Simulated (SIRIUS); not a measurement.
**FeO: 7 runs along one coordinate**

System: FeO (R-3m, 2 atoms in the cell).
Method: Kohn-Sham DFT of a periodic cell, PBEsol, dojo-sr-pbesol-0.4.1-standard, spin-polarised (SIRIUS 7.12.0).

The 7 runs differ only in the geometry, by an even scaling of the cell at fixed fractional positions. The structure derives from an entry of the Crystallography Open Database.

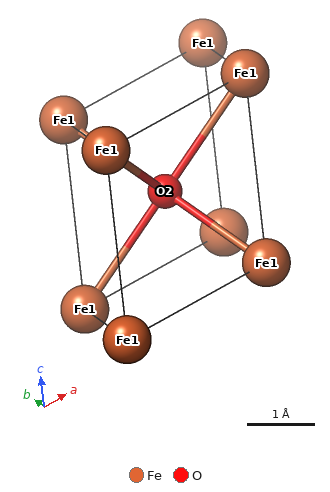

Figure 1. The structure of run 4 (ball-and-stick view of the reduced cell, seen slightly off an axis; atoms are numbered from 1 in the order of the input). An atom can appear more than once, as a periodic image.

### Input of run 4
```
{
  "control": {
    "processing_unit": "cpu",
    "verbosity": 2,
    "num_bands_to_print": 19,
    "print_forces": true,
    "print_stress": true
  },
  "parameters": {
    "electronic_structure_method": "pseudopotential",
    "xc_functionals": ["XC_GGA_X_PBE_SOL", "XC_GGA_C_PBE_SOL"],
    "gk_cutoff": 9.5,
    "pw_cutoff": 19.0,
    "ngridk": [11, 11, 11],
    "shiftk": [0, 0, 0],
    "smearing": "fermi_dirac",
    "smearing_width": 0.0018374661,
    "num_bands": 19,
    "num_mag_dims": 1,
    "num_dft_iter": 100,
    "energy_tol": 1e-08,
    "density_tol": 1e-06
  },
  "iterative_solver": {
    "type": "davidson",
    "min_tolerance": 1e-10
  },
  "mixer": {
    "type": "anderson",
    "beta": 0.5,
    "max_history": 8
  },
  "settings": {
    "tol_ne": 1e-10,
    "pseudo_grid_cutoff": 6.5,
    "smooth_initial_mag": true
  },
  "unit_cell": {
    "lattice_vectors": [
      [2.870155537704, 1.657085072321, 4.761311017722],
      [-2.870155537704, 1.657085072321, 4.761311017722],
      [0.0, -3.314170144643, 4.761311017722]
    ],
    "atom_coordinate_units": "lattice",
    "atom_types": ["Fe", "O"],
    "atom_files": {
      "Fe": "Fe.json",
      "O": "O.json"
    },
    "atoms": {
      "Fe": [
        [0.0, 0.0, 0.0, 0.0, 0.0, 3.0]
      ],
      "O": [
        [0.5, 0.5, 0.5, 0.0, 0.0, 0.0]
      ]
    }
  }
}
```

Command:
```bash
upf_to_json Fe.upf
upf_to_json O.upf
OMP_NUM_THREADS=4 sirius.scf --input=sirius.json --output=out.json --task=0
```

Run 6 differs from it as follows:
```diff
-      [2.870155537704, 1.657085072321, 4.761311017722],
-      [-2.870155537704, 1.657085072321, 4.761311017722],
-      [0.0, -3.314170144643, 4.761311017722]
+      [2.907925073482, 1.678891323918, 4.823967032034],
+      [-2.907925073482, 1.678891323918, 4.823967032034],
+      [0.0, -3.357782647835, 4.823967032034]
```

### Results, with one run withheld

| run | volume per atom (Å³) | free energy per atom, from the lowest run given (meV) | pressure (GPa) |
| --- | --- | --- | --- |
| 1 | 9.463 | 0.00 | 1.59 |
| 2 | 9.664 | 0.71 | −2.77 |
| 3 | 9.866 | 6.59 | −6.64 |
| 4 | 10.067 | 17.06 | −10.09 |
| 5 | 10.268 | 31.62 | −13.16 |
| 6 | 10.470 | ? | ? |
| 7 | 10.671 | 71.30 | −18.33 |

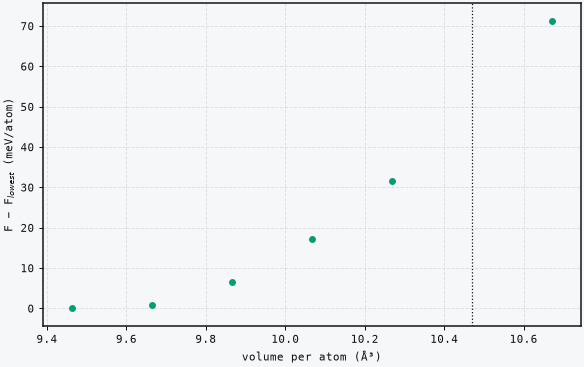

Figure 2. Free energy per atom of the runs given; the dotted line marks run 6.

What should run 6 give?

A cubic polynomial in V^(−2/3) (the Birch–Murnaghan form), fitted to the 6 runs given, misses them by at most 0.01 meV per atom. With x = V^(−2/3) − 0.21563 Å⁻², it reads F = 12.385 − 3777.1 x + 2.7692e+05 x² + 3.696e+05 x³ (meV per atom). At run 6 it gives 49.89 meV per atom, and the run itself gives 49.84. The slope of the fit gives a pressure −dF/dV of −15.84 GPa there, and the run prints −15.90 GPa. The two needn't agree exactly: the fit is approximate, and the printed stress is taken on a finite basis. The fit has its minimum at 9.537 Å³ per atom, where V d²F/dV² gives 210 GPa. Cell shape and fractional positions are held, so this is the stiffness under even scaling; the relaxed bulk modulus wasn't computed.

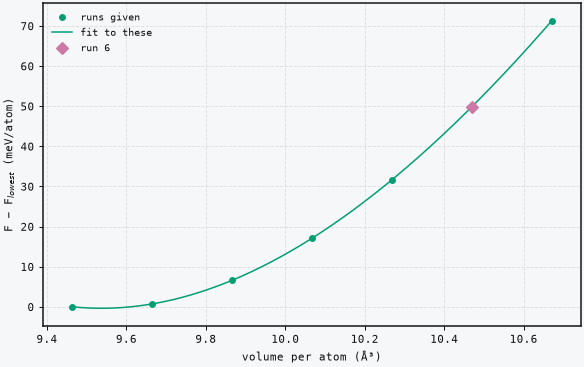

Figure 3. The fit and the withheld run.

### Some lines of the output (run 6)
```
[...]
[find] Total energy                   :    -141.68485437 (Ha),    -283.36970873 (Ry)
[find] Free energy (E-TS)             :    -141.68530012 (Ha),    -283.37060024 (Ry)
[find] Efermi                         :       0.50442396
[find] Total energy                   :    -141.68485435 (Ha),    -283.36970870 (Ry)
[find] Free energy (E-TS)             :    -141.68530023 (Ha),    -283.37060046 (Ry)
[find] Efermi                         :       0.50435534
[find] Total energy                   :    -141.68485434 (Ha),    -283.36970867 (Ry)
[find] Free energy (E-TS)             :    -141.68530024 (Ha),    -283.37060049 (Ry)
[find] Efermi                         :       0.50433453
[find] Total energy                   :    -141.68485436 (Ha),    -283.36970873 (Ry)
[find] Efermi                         :       0.50434539
[find] Efermi                         :       0.50434540
[find] Efermi                         :       0.50434613
[find] Efermi                         :       0.50434607
```

Run times: 7 timed runs behind this (PBEsol single point; inputs of 2 atoms) took 64 to 89 s of wall time each (median 82 s), on 4 threads of Intel Xeon 6975P-C (Granite Rapids). The hosts were shared with other jobs.
